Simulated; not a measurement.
System: AlGaN₂, space group P3m1 (No. 156).

The given structure:
```
CELL_PARAMETERS angstrom
3.14668 0.00000 0.00000
-1.57334 2.72510 0.00000
0.00000 0.00000 5.09637
ATOMIC_POSITIONS crystal
Al 0.00000 0.00000 0.99953
Ga 0.66667 0.33333 0.49720
N 0.66667 0.33333 0.11256
N 0.00000 0.00000 0.62711
```

Computed with an electronic-structure code: energy, stress and cell of a relaxed crystal along a series of strains, atoms and what the cell freedom names relaxed within the symmetry; stress is positive in compression; plane waves with PAW datasets, Γ-centred k mesh; energies extrapolated to zero smearing. Level: PBEsol, no spin polarisation.

wave cutoff 420 eV; k mesh 12×12×6; occupations Gaussian; smearing width 0.02 eV; strain kind stretch along c with a and b held; cell freedom cell held, only c stretched.

Describe the result: the energy change, stress zz and band gap against strain. The strain takes the values −6, −4, −2, 0, 2, 4, 6 %.

The energy rises on both sides of the starting structure, which is therefore the lowest of these points. The energy change is 47.29 meV/atom at strain −6 % and 44.15 meV/atom at 6 %; the lowest computed point is at strain 0 % (0.00 meV/atom), in a single well. The stress zz falls from 23.05 GPa at strain −6 % to −20.80 GPa at 6 %, and changes sign near 0 %. The band gap stays open and runs from 3.064 eV at strain −6 % to 2.125 eV at 6 %.

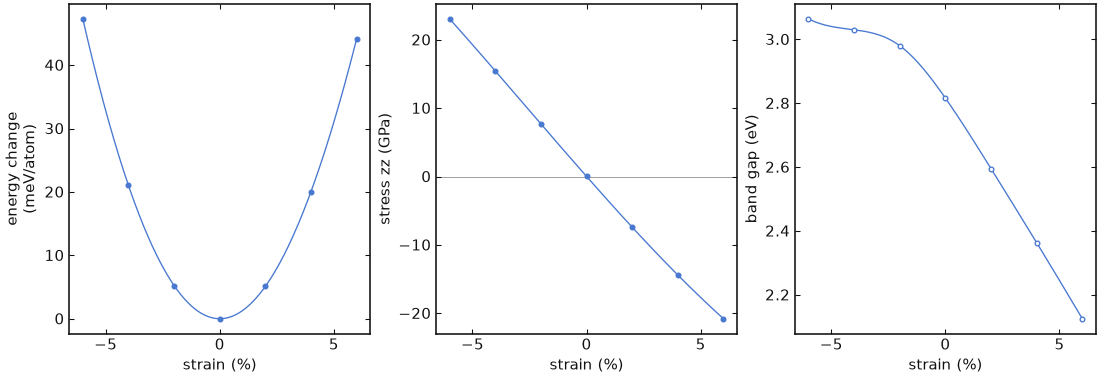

Wall-clock times with 4 atoms in the input: PBEsol single point, 6.4 s; PBEsol relaxation (6 runs), 26 to 48 s each. They ran on one thread of Arm Neoverse V2. Launch command: `dft run input.yaml --threads 1 --pin off --max-ram 2560MiB --backend cpu --events-out ev --progress --plain --runs-dir out`. The times give a sense of scale, and aren't a controlled comparison. The hosts were shared, and the program was a development build.
